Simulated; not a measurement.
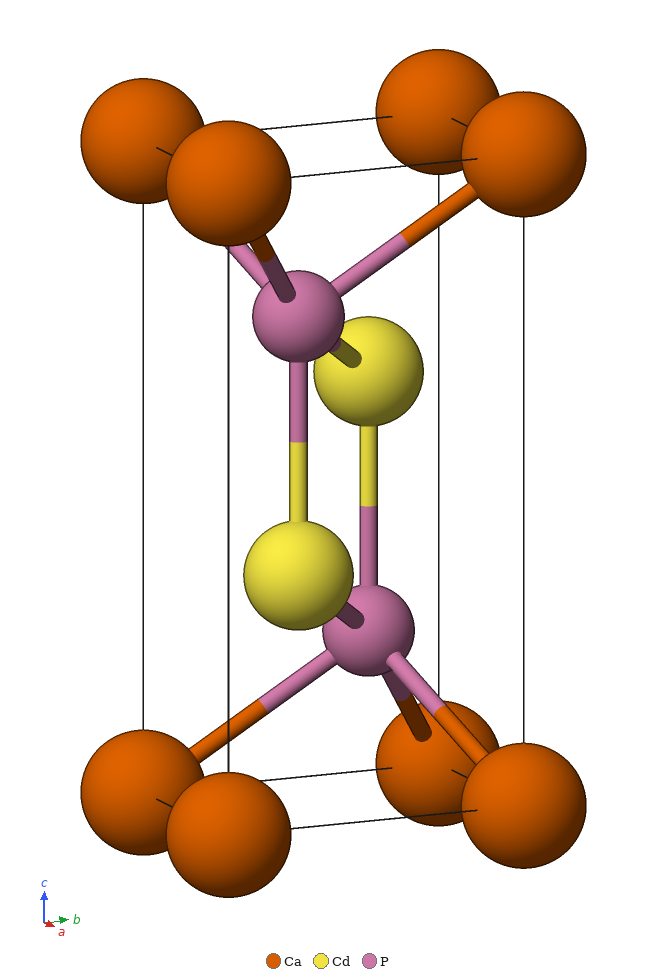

Crystal structure, ball-and-stick style, seen slightly off an axis. The lines enclose the conventional unit cell; boundary atoms appear with their images.

Contacts drawn as bonds: Ca–P up to 3.68 Å, Cd–P up to 3.26 Å (cut-off distances).

Find the formula by counting the atoms in the cell.

CaCd2P2. The cell holds 1 Ca, 2 Cd, 2 P, counting shared atoms by their share.

State the lattice type.

Primitive hexagonal lattice; the crystal system is trigonal.

Which prototype does it follow?

CaAl₂Si₂ type.

Its origin is a structure as deposited in the Crystallography Open Database. Earlier steps of the study may have refined or changed the cell and positions. It was run through an electronic-structure code as a DFT input.

Timing: the run behind this (5 atoms in its input) took 3.5 min on 2 threads of AMD EPYC 7R13 (Zen 3), with a peak memory of 4 GiB. The host was shared, so the time is rough. The program was a development build.
